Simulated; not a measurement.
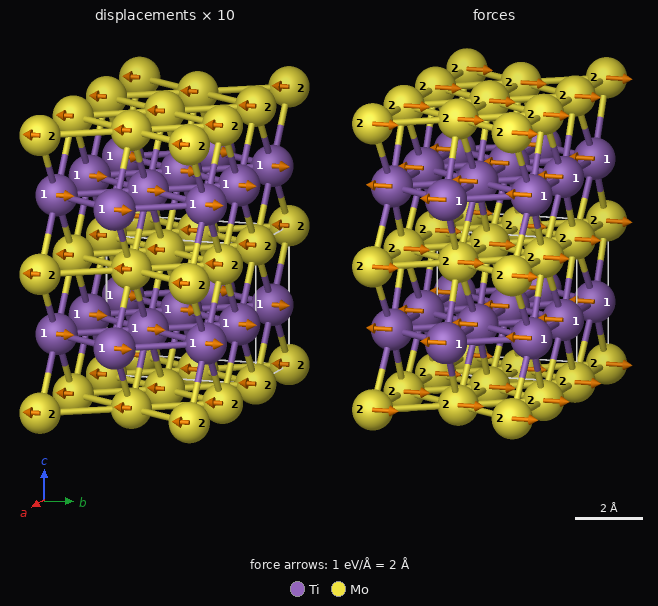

Left: a symmetric starting cell of TiMo, with orange arrows for the displacements applied to it (without the part that the change of the cell carries along). Right: the displaced structure with the computed forces. Besides, the cell is strained by +3.0 % along c, −5.5 % along a, −6.5 % along b (volume −9.0 %). Style: ball-and-stick. Shown: the conventional cell (2 times the calculation's cell), repeated 3 × 1 × 2 with one cell outlined, slightly off an axis. Lengths and directions refer to the drawn axes.

Theory: DFT PBEsol, scalar-relativistic, plane waves, PAW. Set-up: plane-wave cutoff 420 eV; k-point mesh 16 × 16 × 10; occupations gaussian; smearing width 0.1 eV; no spin polarisation.

Describe the distortion and the response.

Atoms are displaced by 0.06 Å relative to the cell: Mo2 0.06 Å along −b, Ti1 0.06 Å along +b. No relaxation follows. The starting cell wasn't computed here and needn't be at equilibrium, so the pressure needn't be due to the change alone. The pressure is 12.8 GPa (not all of it need come from the change, since the unchanged cell can be under pressure at this level too). The principal stresses (compression positive) are 15.5 GPa along b, 15.3 GPa along a, 7.6 GPa along c. The largest forces, 0.41 eV/Å, act on Ti1 and Mo2; on Ti1 it points along −b. The forces point straight back along the displacements (cosine −1.00). Near-neighbour distances before and after: Ti–Ti 2.848 → 2.671 Å, Mo–Mo 2.848 → 2.671 Å, Mo–Mo 3.187 → 3.012 Å, Ti–Ti 3.187 → 3.012 Å. The space group (tolerance 0.01 Å) goes from Cmmm (No. 65) to Amm2 (No. 38).

Timing: the PBEsol single point behind this (2 atoms in its input) took 45 s of wall time on one thread (processor not recorded). Command: `dft run input.yaml --threads 1 --pin off --max-ram 1331MiB --backend cpu --events-out ev --progress --plain --runs-dir out`. The program was a development build.
